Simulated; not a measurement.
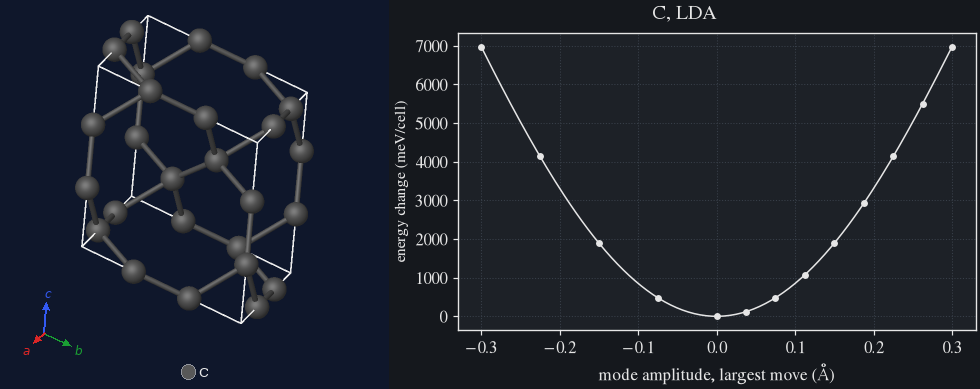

The plot gives the computed energy change against mode amplitude for C, space group Im-3m (No. 229). The cell is drawn beside the plot.

Structure:
```xyz
8
Lattice="-2.4104 2.4104 2.4104 2.4104 -2.4104 2.4104 2.4104 2.4104 -2.4104" Properties=species:S:1:pos:R:3 pbc="T T T"
C    -0.7845    0.7845    0.7845
C     1.6259    1.6259    1.6259
C     0.7845   -0.7845    0.7845
C     0.7845    0.7845   -0.7845
C     1.6259   -1.6259    1.6259
C     0.7845    0.7845    0.7845
C    -1.6259    1.6259    1.6259
C     1.6259    1.6259   -1.6259
```

Displacement pattern for amplitude 1 (x, y, z for each atom, in the order of the cell):
| atom | x | y | z |
| --- | --- | --- | --- |
| C1 | 0.82 | 0.41 | 0.41 |
| C2 | 0.82 | −0.41 | −0.41 |
| C3 | −0.82 | −0.41 | 0.41 |
| C4 | −0.82 | 0.41 | −0.41 |
| C5 | −0.82 | −0.41 | 0.41 |
| C6 | 0.82 | −0.41 | −0.41 |
| C7 | 0.82 | 0.41 | 0.41 |
| C8 | −0.82 | 0.41 | −0.41 |

Method: a normal mode of the cell frozen into a crystal at growing amplitude, by plane-wave density functional theory with PAW datasets, free energies less that of the undisturbed cell, pressure positive in compression; scalar-relativistic. Level: LDA, no spin polarisation.

- wave cutoff: 420 eV
- k mesh: 8×8×8
- occupations: Gaussian
- smearing width: 0.05 eV
- k shift: (0, 0, 0) (mesh steps)
- start: relaxed

The points at mode amplitude −0.225, −0.075, 0.15 and 0.3 follow from computed ones by symmetry.

From this curve and the settings, what does the calculation give for the force along the mode, pressure and gap on the k mesh at the same points?

The force along the mode falls from 40.4 eV/Å at mode amplitude −0.3000 Å to −40.4 eV/Å at 0.3000 Å, and changes sign near 0.000 Å. The pressure goes from −15.7 GPa at mode amplitude −0.3000 Å to −15.7 GPa at 0.3000 Å, not monotonically, with a high of 0.0 GPa at 0.0000 Å. The gap on the k mesh stays open and runs from 0.833 eV at mode amplitude −0.3000 Å to 0.833 eV at 0.3000 Å, with its largest value, 3.036 eV, at 0.0000 Å.

| mode amplitude, largest move (Å) | force along the mode (eV/Å) | pressure (GPa) | gap on the k mesh (eV) |
| --- | --- | --- | --- |
| −0.3000 | 40.4 | −15.7 | 0.833 |
| −0.2250 | 34.6 | −9.6 | 2.031 |
| −0.1500 | 24.7 | −4.6 | 2.631 |
| −0.0750 | 12.8 | −1.2 | 2.938 |
| 0.0000 | 0.0 | 0.0 | 3.036 |
| 0.0375 | −6.4 | −0.3 | 3.014 |
| 0.0750 | −12.8 | −1.2 | 2.938 |
| 0.1125 | −18.9 | −2.6 | 2.809 |
| 0.1500 | −24.7 | −4.6 | 2.631 |
| 0.1875 | −30.0 | −6.9 | 2.404 |
| 0.2250 | −34.6 | −9.6 | 2.031 |
| 0.2625 | −38.1 | −12.5 | 1.489 |
| 0.3000 | −40.4 | −15.7 | 0.833 |

Time and hardware: 9 of the runs behind this (LDA single point; inputs of 8 atoms) needed 1.2 to 3.5 s of wall time each (median 1.3 s), on 2 threads of AMD EPYC 9R45 (Zen 5) or Intel Xeon at 2.5 GHz (Skylake/Cascade Lake). Launch command: `dft run input.yaml --threads 2 --pin off --max-ram 5120MiB --backend cpu --events-out ev --progress --plain --runs-dir out`. The hosts were shared, and the program was a development build.
